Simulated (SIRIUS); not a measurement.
## A series of single points on MgSc

System: MgSc (Pm-3m, 2 atoms in the cell).
Method: Kohn-Sham DFT of a periodic cell, PBE, dojo-sr-pbe-0.4.1-standard, no spin polarisation (SIRIUS 7.10.0).

The 7 runs differ only in the geometry, by an even scaling of the cell at fixed fractional positions. The structure derives from a Materials Project entry.

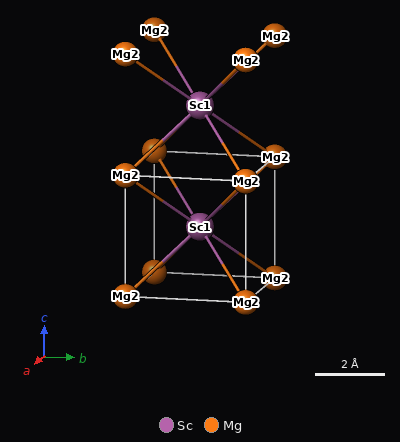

Figure 1. The structure of run 4 (ball-and-stick view of the cell of the calculation, repeated 1 × 1 × 2, seen slightly off an axis; atoms are numbered from 1 in the order of the input).

**Input of run 4**
```
{
  "control": {
    "processing_unit": "cpu",
    "verbosity": 2,
    "num_bands_to_print": 18,
    "print_forces": true,
    "print_stress": true
  },
  "parameters": {
    "electronic_structure_method": "pseudopotential",
    "xc_functionals": ["XC_GGA_X_PBE", "XC_GGA_C_PBE"],
    "gk_cutoff": 9.2,
    "pw_cutoff": 18.4,
    "ngridk": [7, 7, 7],
    "shiftk": [0, 0, 0],
    "smearing": "fermi_dirac",
    "smearing_width": 0.0018374661,
    "num_bands": 18,
    "num_mag_dims": 0,
    "num_dft_iter": 100,
    "energy_tol": 1e-08,
    "density_tol": 1e-06
  },
  "iterative_solver": {
    "type": "davidson",
    "min_tolerance": 1e-10
  },
  "mixer": {
    "type": "anderson",
    "beta": 0.7,
    "max_history": 8
  },
  "settings": {
    "tol_ne": 1e-10
  },
  "unit_cell": {
    "lattice_vectors": [
      [6.796307864171, 0.0, 0.0],
      [0.0, 6.796307864171, 0.0],
      [0.0, 0.0, 6.796307864171]
    ],
    "atom_coordinate_units": "lattice",
    "atom_types": ["Sc", "Mg"],
    "atom_files": {
      "Mg": "Mg.json",
      "Sc": "Sc.json"
    },
    "atoms": {
      "Sc": [
        [0.5, 0.5, 0.5]
      ],
      "Mg": [
        [0.0, 0.0, 0.0]
      ]
    }
  }
}
```

Command:
```bash
upf_to_json Mg.upf
upf_to_json Sc.upf
OMP_NUM_THREADS=1 sirius.scf --input=sirius.json --output=out.json --task=0
```

Run 2 has the same physical settings and fractional positions; its lattice vectors (Å) are:
```
   3.547845    0.000000    0.000000
   0.000000    3.547845    0.000000
   0.000000    0.000000    3.547845
```

**Results, with one run withheld**

| run | volume per atom (Å³) | free energy per atom, from the lowest run given (meV) | pressure (GPa) |
| --- | --- | --- | --- |
| 1 | 21.864 | 14.59 | 3.46 |
| 2 | 22.329 | ? | ? |
| 3 | 22.794 | 1.59 | 1.06 |
| 4 | 23.259 | 0.00 | 0.02 |
| 5 | 23.724 | 1.29 | −0.92 |
| 6 | 24.189 | 5.20 | −1.78 |
| 7 | 24.655 | 11.50 | −2.57 |

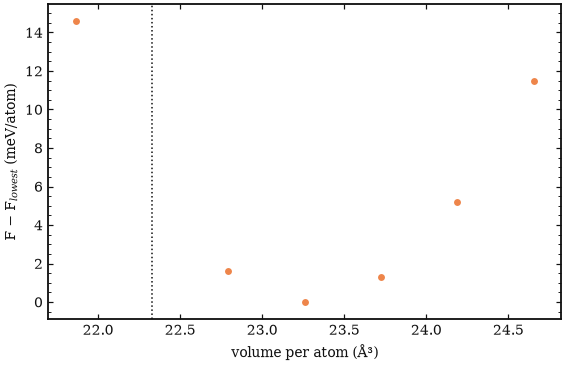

Figure 2. Free energy per atom of the runs given; the dotted line marks run 2.

What should run 2 give?

A cubic polynomial in V^(−2/3) (the Birch–Murnaghan form), fitted to the 6 runs given, misses them by under 0.01 meV per atom. With x = V^(−2/3) − 0.12229 Å⁻², it reads F = 0.075726 − 406.2 x + 5.3749e+05 x² − 4.7567e+05 x³ (meV per atom). At run 2 it gives 6.35 meV per atom, and the run itself gives 6.35. The slope of the fit gives a pressure −dF/dV of 2.22 GPa there, and the run prints 2.20 GPa. The fit has its minimum at 23.276 Å³ per atom, where V d²F/dV² gives 49.4 GPa: the bulk modulus at this level, since symmetry fixes the shape and the positions.

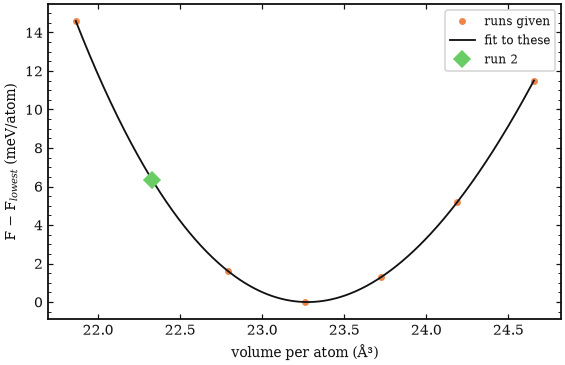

Figure 3. The fit and the withheld run.

**Some lines of the output (run 2)**
```
[...]
[find] Total energy                   :    -107.79308156 (Ha),    -215.58616313 (Ry)
[find] Free energy (E-TS)             :    -107.79368102 (Ha),    -215.58736203 (Ry)
[find] Efermi                         :       0.29315405
[find] Total energy                   :    -107.79308156 (Ha),    -215.58616311 (Ry)
[find] Efermi                         :       0.29315505
[find] Total energy                   :    -107.79308156 (Ha),    -215.58616312 (Ry)
[find] Free energy (E-TS)             :    -107.79368102 (Ha),    -215.58736204 (Ry)
[find] Efermi                         :       0.29315477
[find] Efermi                         :       0.29315454
[find] Efermi                         :       0.29315449
[find] Efermi                         :       0.29315452
[find] Efermi                         :       0.29315456
[find] Efermi                         :       0.29315455
[find] Efermi                         :       0.29315453
```

Run times: 7 timed runs behind this (PBE single point; inputs of 2 atoms) needed 34 to 36 s of wall time each (median 35 s), on one thread of Arm Neoverse V2. The hosts were shared, so the times are rough.
